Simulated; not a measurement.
Single-point calculation of CrSe2 (charge −0.5)

System: CrSe2 (P-3m1, 3 atoms in the cell, total charge −0.5).
Method: DFT PBE, scalar-relativistic, plane waves, PAW, spin-polarised.

The structure derives from a Materials Project entry. It belongs to a series of runs on one base structure; here: as before, with the keys of group disp set back to the reference's. Figures and captions count atoms from 1; the log counts them from 0 in places.

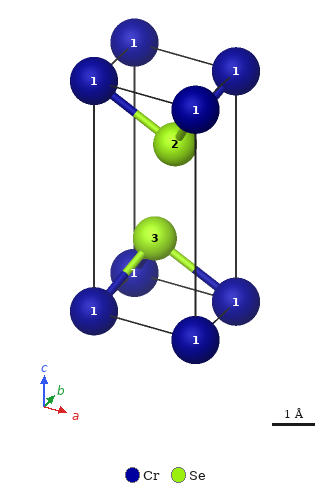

Fig. 1: The structure as given in the input (ball-and-stick view of the cell of the calculation, seen slightly off an axis; atoms are numbered from 1 in the order of the input).

### Results in brief

| quantity | value |
| --- | --- |
| outcome | converged |
| space group (tolerance 0.01 Å) | P-3m1 (164) |
| electrons treated | 46.500 |
| free energy | −14309.2309 eV |
| Fermi energy | 10.016 eV |
| gap on the k-point mesh | none (metallic) |
| net moment of the cell | 2.93 μB |
| integrated absolute moment | 3.31 μB |
| pressure | 2.44 GPa |
| largest force (length of the vector) | 0.026 eV/Å |
| hardware | 1 thread of an x86-64 CPU, shared host |
| wall time | 4.6 s |
| peak memory | 0.31 GiB |

The k-point mesh is coarse (a preliminary or cheap run), so energies and forces are approximate. The program warns: the cutoff is below the recommended one; the state was not tested for a lower one.

### The input
```yaml
crystal:
  lattice:
    - [3.5280658036, 0.0, 0.0]
    - [-1.7640329018, 3.0553946121, 0.0]
    - [0.0, 0.0, 5.7730268628]
  atoms:
    - { symbol: Cr, position: [0.0, 0.0, 0.0], spin: 2.66 }
    - { symbol: Se, position: [0.6666666667, 0.3333333333, 0.75285101], spin: -0.19 }
    - { symbol: Se, position: [0.3333333333, 0.6666666667, 0.24714899], spin: -0.19 }
total_charge: -0.5
basis:
  ecutwfc: "9 Ha"
kpoints:
  mp_grid: { grid: [3, 3, 2] }
hamiltonian:
  xc: pbe
scf:
  occupations: { method: gaussian, width: 0.1 }
  lower_state_search: "off"
  mixing: { algorithm: broyden }
  max_iter: 87
output:
  forces: true
  stress: true
  eigenvalues: true
  populations: true
magnetization:
  spin_polarized: true
```

Run as:
```bash
dft run input.yaml --threads 1 --pin off --max-ram 1331MiB --backend cpu --events-out ev --progress --plain --runs-dir out
```

### The program's output
```
Warning: basis.ecutwfc = 244.902476213892 eV is below the records' recommended 420 eV, and the density's cutoff is lower with it unless basis.ecutrho_ratio is high enough to keep the records' density cutoff: compare with a run at a higher cutoff
Engine: dft, x86_64-unknown-linux-gnu
Pseudopotentials: kind: paw
Pseudopotential: Cr, paw, valence charge 14, recommended cutoff 420 eV (normal), Cr.paw
Pseudopotential: Se, paw, valence charge 16, recommended cutoff 420 eV (normal), Se.paw
Functional definition: PBE
  parameter kappa = 0.804
  parameter beta = 0.06672455060314922
  exchange = pbe_x(kappa = kappa, mu = beta*pi^2/3)
  correlation = pbe_c(beta = beta)
Crystal: 3 atoms, lattice volume = 62.231 Å³
Basis set: ecut = 244.902476213892 eV, 549 PW (Γ), exchange–correlation on 40×40×60 points (8 copies of the dense FFT grid, shifted against one another)
Bands: 30, of which v1, the nominal top of the filled ones, is band 23 counted from 1 (22 counted from 0)
Symmetry: 12 space group operations
Space group: P-3m1 (ITA 164), of the structure as read, at distance tolerance 4.0e-5 Å
Magnetic group: BNS 164.85 (UNI 1315), of the structure as read, at distance tolerance 4.0e-5 Å
k-points: 6 of 18
Non-local potential: Cr, projectors of the file, l = 0: 3, l = 1: 2, l = 2: 3, l = 3: 1
Non-local potential: Se, projectors of the file, l = 0: 2, l = 1: 2, l = 2: 3, l = 3: 1
PAW form: soft (Blöchl's): semilocal exchange-correlation on the pseudo side does not see the compensation charge
PAW one-centre angular grid: Cr, 590 points (default); XC on 64 Gauss nodes
PAW one-centre angular grid: Se, 590 points (default); XC on 64 Gauss nodes
Initial density: superposition of atomic densities (chi_scale 0.1, normalization cell, long waves kept (reshape's long-wave potential 0.06 eV rms))
Starting moments: Σ|m| = 3.04 μB on 3 of 3 sites
Initial wavefunctions: pseudopotential atomic-orbital guess
Functional: x = pbe(κ = 0.804, μ = 0.2195149727645171), c = pbe(β = 0.06672455060314922)
SCF iter   1: F=—  HF=-14311.043441 eV  |F-HF|=—  |Δ(HF+E_count)|=         —  Δρ=9.00e-2 (↑9.00e-2 ↓5.04e-2)  dr2=8.38e0  dr2_m=7.49e-1  M=2.399 μB ∫|m|=2.605 μB  β_m=0.30  ethr=3.10e-3  ⟨swp⟩=5.1  Hψ=1236  notcnv=0
preconditioner: auto → Kerker (q_TF=auto, 2.599 Å⁻¹)  [metal: Δε(μ)=0.081 eV  Ē_g=9.365 eV  σ=0.100 eV  W_gap=0.39  n_scr=22 (ndim 8)  ℏωp=20.2 eV  f_vac=0.024  D(μ)=4.83/eV (n_scr^D=54)]
spin=Collinear: Kerker preconditioning applied to the charge; magnetization (m = ρ↑ − ρ↓) channel mixes plain (no charge-response kernel on spin).
SCF iter   2: F=—  HF=-14309.539979 eV  |F-HF|=—  |Δ(HF+E_count)|=    1.50e0  Δρ=3.18e-2 (↑2.82e-2 ↓3.18e-2)  dr2=2.34e0  dr2_m=2.12e-1  M=3.000 μB ∫|m|=3.161 μB  β_m=0.30  ethr=3.10e-3  ⟨swp⟩=2.2  Hψ=733  notcnv=0  defer=21  κ⁻¹=1.0e0(r=1)
preconditioner: auto → Resta (q_TF=auto, 2.599 Å⁻¹)  ε∞=6.0  [insulator: Δε(μ)=0.276 eV  Ē_g=9.016 eV  σ=0.100 eV  W_gap=0.75  n_scr=22 (ndim 8)  ℏωp=20.2 eV  f_vac=0.027  D(μ)=1.16/eV (n_scr^D=2)  ε∞_Penn≈6.0]
spin=Collinear: Resta preconditioning applied to the charge; magnetization (m = ρ↑ − ρ↓) channel mixes plain (no charge-response kernel on spin).
SCF iter   3: F=—  HF=-14309.382174 eV  |F-HF|=—  |Δ(HF+E_count)|=   1.58e-1  Δρ=2.43e-2 (↑2.01e-2 ↓2.43e-2)  dr2=1.02e0  dr2_m=1.15e-1  M=2.984 μB ∫|m|=3.176 μB  β_m=0.30  ethr=3.10e-3  ⟨swp⟩=2.0  Hψ=439  notcnv=0  defer=21  κ⁻¹=1.0e-2(r=2)
SCF iter   4: F=—  HF=-14309.166841 eV  |F-HF|=—  |Δ(HF+E_count)|=   2.15e-1  Δρ=1.35e-2 (↑8.87e-3 ↓1.35e-2)  dr2=1.18e-1  dr2_m=5.04e-2  M=2.850 μB ∫|m|=3.131 μB  β_m=0.30  ethr=2.20e-3  ⟨swp⟩=2.6  Hψ=663  notcnv=0  defer=21  κ⁻¹=4.8e-5(r=3)
SCF iter   5: F=—  HF=-14309.185635 eV  |F-HF|=—  |Δ(HF+E_count)|=   1.88e-2  Δρ=1.34e-2 (↑1.34e-2 ↓8.45e-3)  dr2=8.89e-2  dr2_m=5.29e-2  M=2.976 μB ∫|m|=3.245 μB  β_m=0.30  ethr=2.54e-4  ⟨swp⟩=2.8  Hψ=665  notcnv=0  defer=21  κ⁻¹=4.7e-5(r=4)
SCF iter   6: F=—  HF=-14309.199338 eV  |F-HF|=—  |Δ(HF+E_count)|=   1.37e-2  Δρ=6.12e-3 (↑6.12e-3 ↓5.99e-3)  dr2=6.23e-4  dr2_m=2.07e-2  M=2.936 μB ∫|m|=3.233 μB  β_m=0.30  ethr=1.91e-4  ⟨swp⟩=2.8  Hψ=649  notcnv=0  defer=21  κ⁻¹=2.3e-5(r=5)
SCF iter   7: F=—  HF=-14309.213183 eV  |F-HF|=—  |Δ(HF+E_count)|=   1.38e-2  Δρ=4.86e-3 (↑4.86e-3 ↓4.35e-3)  dr2=4.86e-4  dr2_m=1.20e-2  M=2.941 μB ∫|m|=3.252 μB  β_m=0.30  ethr=1.34e-6  ⟨swp⟩=2.0  Hψ=624  notcnv=0  defer=21  κ⁻¹=5.8e-6(r=6)
SCF iter   8: F=—  HF=-14309.221182 eV  |F-HF|=—  |Δ(HF+E_count)|=   8.00e-3  Δρ=4.28e-3 (↑4.28e-3 ↓3.07e-3)  dr2=2.89e-3  dr2_m=7.46e-3  M=2.949 μB ∫|m|=3.270 μB  β_m=1.00  ethr=1.05e-6  ⟨swp⟩=2.0  Hψ=615  notcnv=0  defer=21  κ⁻¹=6.5e-8(r=7)
SCF iter   9: F=—  HF=-14309.227225 eV  |F-HF|=—  |Δ(HF+E_count)|=   6.04e-3  Δρ=6.70e-4 (↑6.70e-4 ↓4.40e-4)  dr2=1.02e-4  dr2_m=1.61e-4  M=2.942 μB ∫|m|=3.300 μB  β_m=1.00  ethr=1.05e-6  ⟨swp⟩=2.0  Hψ=617  notcnv=0  defer=21  κ⁻¹=8.4e-9(r=8)
SCF iter  10: F=—  HF=-14309.229028 eV  |F-HF|=—  |Δ(HF+E_count)|=   1.80e-3  Δρ=6.20e-4 (↑6.20e-4 ↓1.25e-4)  dr2=3.71e-4  dr2_m=4.84e-5  M=2.940 μB ∫|m|=3.315 μB  β_m=1.20  ethr=2.20e-7  ⟨swp⟩=2.0  Hψ=549  notcnv=0  defer=21
Mixer restart at iter 10: flushing history
spin-set hold released at iteration 10 (site moments contracting): the magnetisation degrees of freedom join the quasi-Newton model from the next iteration; the mixer history was flushed
SCF iter  11: F=—  HF=-14309.229840 eV  |F-HF|=—  |Δ(HF+E_count)|=   8.13e-4  Δρ=2.45e-4 (↑2.45e-4 ↓1.50e-4)  dr2=4.66e-5  dr2_m=1.51e-5  M=2.933 μB ∫|m|=3.319 μB  β_m=1.20  ethr=2.20e-7  ⟨swp⟩=2.0  Hψ=478  notcnv=0  defer=21  κ⁻¹=1.0e0(r=1)
SCF iter  12: F=—  HF=-14309.230304 eV  |F-HF|=—  |Δ(HF+E_count)|=   4.64e-4  Δρ=1.16e-4 (↑1.16e-4 ↓6.64e-5)  dr2=1.10e-5  dr2_m=1.94e-6  M=2.933 μB ∫|m|=3.321 μB  β_m=1.20  ethr=1.00e-7  ⟨swp⟩=1.5  Hψ=377  notcnv=0  defer=21  κ⁻¹=8.4e-3(r=2)
SCF iter  13: F=—  HF=-14309.230643 eV  |F-HF|=—  |Δ(HF+E_count)|=   3.39e-4  Δρ=8.14e-5 (↑8.14e-5 ↓5.02e-5)  dr2=8.36e-6  dr2_m=2.93e-7  M=2.933 μB ∫|m|=3.322 μB  β_m=1.20  ethr=2.37e-8  ⟨swp⟩=2.0  Hψ=604  notcnv=0  defer=21  κ⁻¹=1.7e-3(r=3)
SCF iter  14: F=—  HF=-14309.230883 eV  |F-HF|=—  |Δ(HF+E_count)|=   2.40e-4  Δρ=4.30e-5 (↑4.30e-5 ↓3.86e-5)  dr2=2.55e-6  dr2_m=2.16e-7  M=2.934 μB ∫|m|=3.322 μB  β_m=1.20  ethr=1.80e-8  ⟨swp⟩=2.0  Hψ=610  notcnv=0  defer=21  κ⁻¹=4.0e-4(r=4)
SCF iter  15: F=—  HF=-14309.230864 eV  |F-HF|=—  |Δ(HF+E_count)|=   1.95e-5  Δρ=2.56e-5 (↑2.56e-5 ↓1.35e-5)  dr2=6.12e-7  dr2_m=8.86e-8  M=2.936 μB ∫|m|=3.320 μB  β_m=1.20  ethr=5.48e-9  ⟨swp⟩=2.0  Hψ=615  notcnv=0  defer=21  κ⁻¹=7.6e-6(r=5)
SCF iter  16: F=—  HF=-14309.230894 eV  |F-HF|=—  |Δ(HF+E_count)|=   3.07e-5  Δρ=1.41e-5 (↑1.41e-5 ↓6.80e-6)  dr2=1.89e-7  dr2_m=2.30e-8  M=2.935 μB ∫|m|=3.321 μB  β_m=1.20  ethr=1.32e-9  ⟨swp⟩=2.0  Hψ=609  notcnv=0  defer=21  κ⁻¹=6.0e-6(r=6)
SCF iter  17: F=—  HF=-14309.230906 eV  |F-HF|=—  |Δ(HF+E_count)|=   1.14e-5  Δρ=3.56e-6 (↑3.39e-6 ↓3.56e-6)  dr2=1.77e-8  dr2_m=5.52e-10  M=2.935 μB ∫|m|=3.321 μB  β_m=1.20  ethr=2.15e-10  ⟨swp⟩=9.0  Hψ=1454  notcnv=0  κ⁻¹=1.8e-6(r=7)
SCF iter  18: F=—  HF=-14309.230906 eV  |F-HF|=—  |Δ(HF+E_count)|=   1.81e-7  Δρ=3.14e-6 (↑3.14e-6 ↓2.11e-6)  dr2=1.02e-8  dr2_m=1.30e-9  M=2.935 μB ∫|m|=3.321 μB  β_m=1.20  ethr=3.80e-11  ⟨swp⟩=3.0  Hψ=743  notcnv=0  κ⁻¹=1.0e-6(r=8)
SCF iter  19: F=-14309.230906 eV  HF=-14309.230906 eV  |F-HF|=1.96e-10  |Δ(HF+E_count)|=   4.54e-7  Δρ=5.48e-7 (↑5.48e-7 ↓4.61e-7)  dr2=4.14e-10  dr2_m=1.46e-11  M=2.935 μB ∫|m|=3.321 μB  ethr=2.19e-11  ⟨swp⟩=3.0  Hψ=956  notcnv=0
SCF 1 converged in 19 iterations: F = -14309.230906 eV  dr2 = 4.14e-10
  greatest PAW one-centre occupation: 1.006 electrons in one spin orbital (limit 2), on the Cr atom at site 0 (counted from 0), in its partial waves of l = 1
```

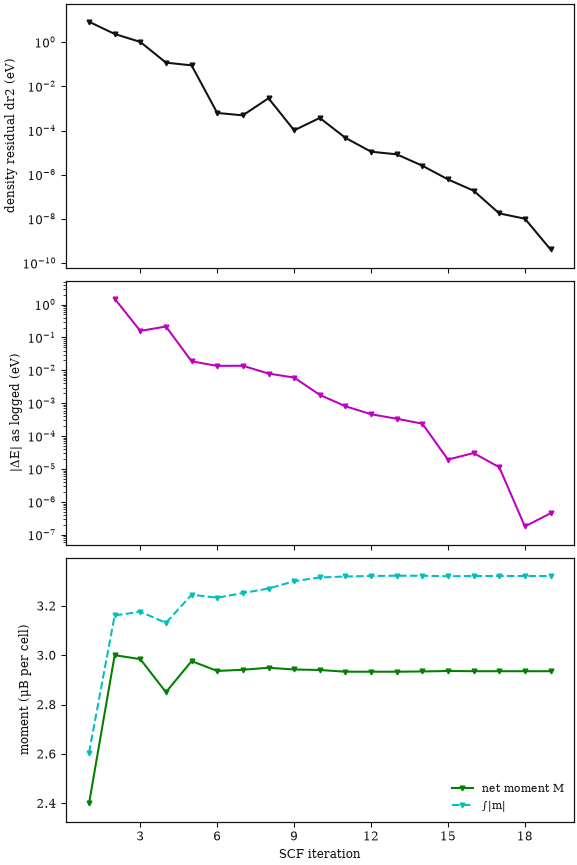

Fig. 2: Convergence of the self-consistent field: density residual dr2, size of the energy change and magnetic moment against the SCF iteration. The residual falls unevenly and jumps up by a factor of two or more 2 times on the way down. The net moment goes from 2.4 to 2.9 μB per cell.

```
this state was not tested for a lower state beside it, because the mixer in use, unlike msr1, does not test its closes by its own steps (another_mixer; see scf.mixing.algorithm and scf.lower_state_search)
SCF converged after 19 iterations
Magnetization: 2.9350 μB (24.7175 up, 21.7825 down)
Absolute magnetization: 3.3132 μB (∫|ρ↑−ρ↓|, with the PAW one-centre terms)
Spin contamination: 0.1143 ħ² per cell (⟨S²⟩ above its minimum at these occupations)
Per-site moments (μB) at R_I (Å): [(2.748490679239202, 1.0258597686438078), (-0.06529440005000779, 1.0258597686438078), (-0.06529440005000807, 1.025859768643808)]
Free energy (F): -14309.230906 eV
Harris-Foulkes:  -14309.230906 eV  (|F-HF|=1.96e-10)
Internal energy: -14309.221803 eV  (E = F + TS)
E sigma→0 (E₀):  -14309.226354 eV
Entropy (-TS):   -0.009103 eV (-3.034 meV/atom)
Fermi energy:    10.016141 eV
--- Per-component energies (eV) ---
  E_band       = -995.673938
  E_kinetic    = 595.112063
  E_local      = -6662.102794  (includes V_loc(G=0)·N_el)
  E_nonlocal   = -1078.620369
  E_hartree    = 3203.299371
  E_xc         = -353.952811
  E_vxc        = -381.972476  (∫ρ·V_xc dr)
  E_paw        = -5051.305222  (= ΣΔE_a)
  E_vpaw       = 125.345641  (= ΣTr[D̂ρ^β])
  E_aug_tail   = -0.034448  (compensation charges beyond the density's cutoff)
  E_ewald      = -4961.617592
  E_smearing   = -0.009103  (= −TS)
  E_closure    = 0.000000  (closes the sum)
  E_deformation_potential = -7.976095  (in the stress; not in F)
  Σ components = -14309.230906   (vs F -14309.230906, Δ=0.00e0)
--- Forces (eV/Å), atoms counted from 1 ---
  atom   1  Cr    -0.00000000     0.00000000     0.00000000
  atom   2  Se     0.00000000     0.00000000     0.02637073
  atom   3  Se     0.00000000    -0.00000000    -0.02637073
  max |Σ_I F_I| component: 1.16e-18 eV/Å
--- Stress (GPa, compression-positive) ---
        2.810018       0.000000      -0.000000
        0.000000       2.810018       0.000000
       -0.000000       0.000000       1.685180
  P = ⅓ Tr σ = 2.4351 GPa (24.351 kbar)
--- Band table (eV; the first three rows and the last of 12) ---
  k-point 0 ↑: bands = ["-63.2155", "-38.4691", "-38.4691", "-38.4657", "-38.4570", "-38.4570", "-38.4547", "-38.4547", "-38.4513", "-38.4408", "-38.4408", "-34.4880", "-34.4009", "-34.4009", "-4.4323", "-2.6936", "4.1423", "6.8668", "6.8668", "8.6487", "8.6487", "8.9201", "10.3021", "10.3021", "10.4164", "12.4790", "12.4790", "15.2433", "15.6304", "18.8322"]
  k-point 1 ↑: bands = ["-63.2127", "-38.4669", "-38.4669", "-38.4655", "-38.4655", "-38.4446", "-38.4417", "-38.4388", "-38.4388", "-38.4375", "-38.4375", "-34.4594", "-34.4036", "-34.4036", "-4.0290", "-3.3411", "5.7889", "6.9088", "6.9088", "7.4080", "8.6742", "8.6742", "9.6122", "10.0732", "10.0732", "12.8205", "12.8205", "15.7733", "17.2583", "18.6173"]
  k-point 2 ↑: bands = ["-63.2126", "-38.4726", "-38.4672", "-38.4662", "-38.4605", "-38.4546", "-38.4492", "-38.4469", "-38.4433", "-38.4365", "-38.4265", "-34.4711", "-34.4226", "-34.4022", "-3.3650", "-2.4132", "5.1617", "5.6294", "6.1394", "7.0957", "8.0167", "8.0551", "8.9187", "9.6045", "9.6903", "12.0875", "12.5392", "15.9483", "16.8421", "17.3758"]
  k-point 5 ↓: bands = ["-60.3444", "-38.4758", "-38.4744", "-38.4744", "-38.4729", "-38.4708", "-38.4708", "-38.4687", "-38.4675", "-38.4497", "-38.4497", "-31.6703", "-31.5731", "-31.5731", "-2.4972", "-2.4972", "5.4131", "5.4131", "5.8573", "6.5684", "8.1412", "8.1412", "11.8993", "12.2131", "12.2131", "13.3765", "13.3765", "17.2314", "17.2314", "17.9676"]
--- Löwdin populations: 3 sites ---
  site symbol       q [e]    m [muB]
     0     Cr     13.5399     3.0698
     1     Se     16.4035    -0.0853
     2     Se     16.4035    -0.0853
  spilling = 0.003296 (of n_electrons = 46.500000)
```

### File populations.tsv
```
# site	symbol	l	j	q_up	q_dn
# orbitals = lowdin
# n_electrons = 46.500000
# spilling = 0.003296
0	Cr	0_3S	-	0.996654	0.996844
0	Cr	0_4S	-	0.285373	0.230144
0	Cr	1_3P	-	2.997619	2.997821
0	Cr	2_3D	-	4.025160	1.010237
1	Se	0_4S	-	0.926209	0.916795
1	Se	1_4P	-	2.233959	2.328803
1	Se	2_3D	-	4.998904	4.998781
2	Se	0_4S	-	0.926209	0.916795
2	Se	1_4P	-	2.233959	2.328803
2	Se	2_3D	-	4.998904	4.998781
```

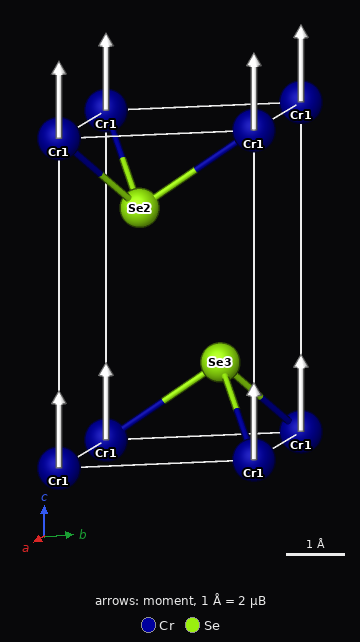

Fig. 3: Magnetic moments of the sites as white arrows (ball-and-stick view of the cell of the calculation, seen slightly off an axis; atoms are numbered from 1 in the order of the input); small moments hardly show. The run is collinear, so the axis drawn is arbitrary. Site moments: Cr1 (2.75 μB); Se2, Se3 (−0.07 μB). They are counted near the atoms and needn't add up to the moment of the cell.

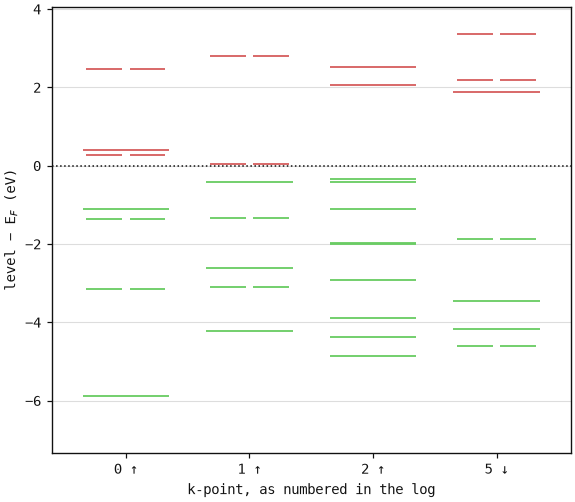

Fig. 4: Kohn–Sham levels near the Fermi level (dotted) at the few k-points that the log prints; levels within 0.02 eV of each other stand side by side. The system is metallic on the full mesh.
